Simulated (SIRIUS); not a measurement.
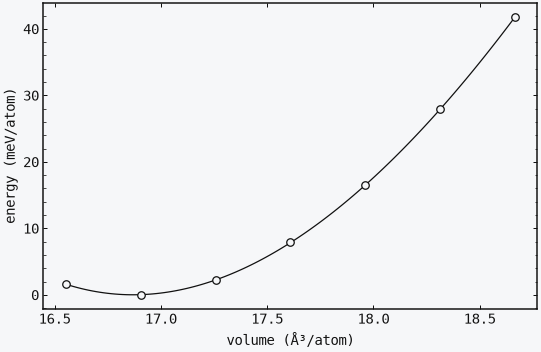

The figure shows the energy against volume.

Computed with SIRIUS 7.12.0: all-electron LAPW DFT, no spin polarisation; energies at scaled volumes of the given cell, shape and fractions fixed, counted from the fit's minimum, third-order Birch-Murnaghan fit. Level: LDA.

For which of these solids was it computed?
A. Sb, R-3m (No. 166)
B. Sn, I4_1/amd (No. 141)
C. MgS, Fm-3m (No. 225)

C, MgS: energy from −0.01 meV/atom to 41.82 meV/atom, V0 16.87 Å³/atom, B0 83.2 GPa. The others give: Sn, energy from 0.32 meV/atom to 57.49 meV/atom, V0 26.18 Å³/atom, B0 62.2 GPa; Sb, energy from 0.14 meV/atom to 32.96 meV/atom, V0 29.58 Å³/atom, B0 60.7 GPa.

For Sb, limits of the calculation: the atomic fractions, and in a volume scan the shape, are frozen while scaling, which makes layered, chain and framework solids too stiff.

For Sn, limits of the calculation: the atomic fractions, and in a volume scan the shape, are frozen while scaling, which makes layered, chain and framework solids too stiff.

Timing: 3 timed runs behind this (LDA equation of state; inputs of 2 atoms) took 3.2 to 8 min of wall time each, on one thread of Arm Neoverse V1 or Arm Neoverse V2. The hosts were shared, so the times are rough.
